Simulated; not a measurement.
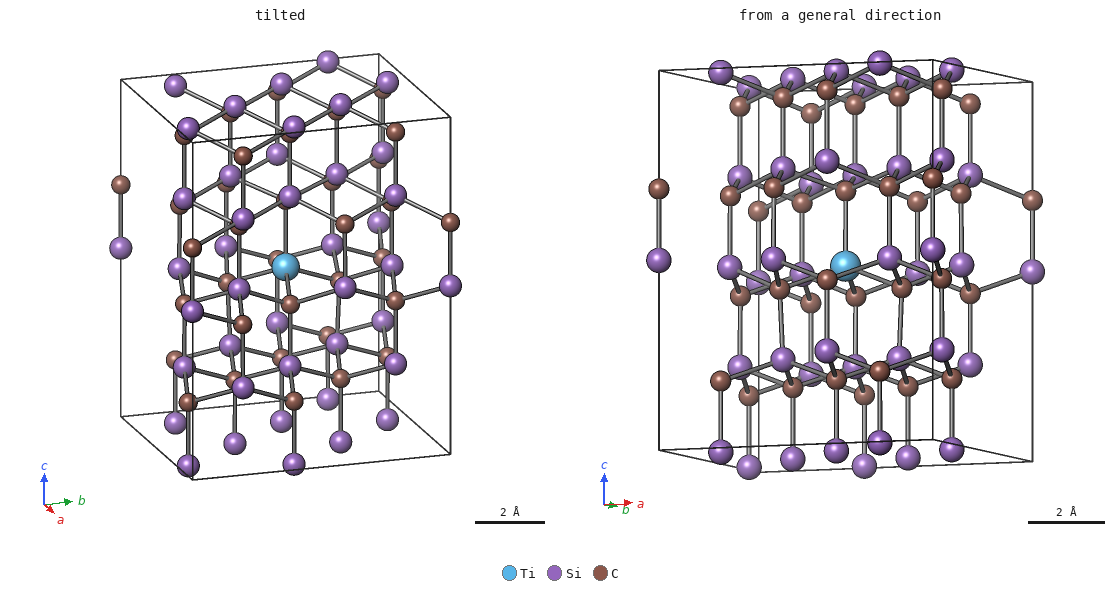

The crystal in a ball-and-stick representation, seen slightly off an axis and from a general direction. One supercell is outlined, and atoms on its boundary appear in each equivalent place. The host is SiC, in a cell of 64 sites, and the cell is neutral.

Identify the point defect.

Titanium on a silicon site (a substitutional impurity). It is bonded to four C in a tetrahedral arrangement at about 2.0 Å.

Computational set-up: DFT PBE, scalar-relativistic, plane waves, PAW, a basis cut at 420 eV, Brillouin-zone sampling on a 2×2×2 mesh, Gaussian smearing of 0.01 eV, collinear spins.

Is the defect spin-polarised?

No net moment in this solution.

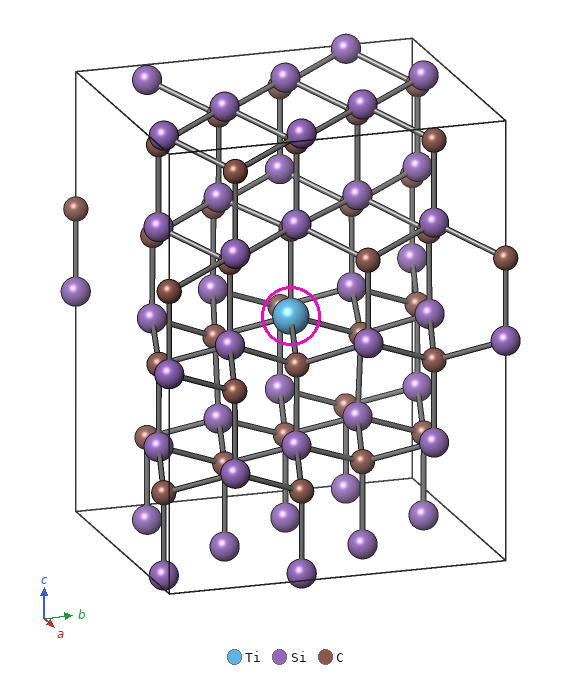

The same cell with a ring at the defect's site.

The atoms were relaxed in the host's cell with DFT PBE, scalar-relativistic, plane waves, PAW.

The PBE relaxation behind this (64 atoms in its input) took 2.7 min on 8 threads of Arm Neoverse V2, with a peak memory of 4.7 GiB. The machine was shared with other jobs. The program was a development build.
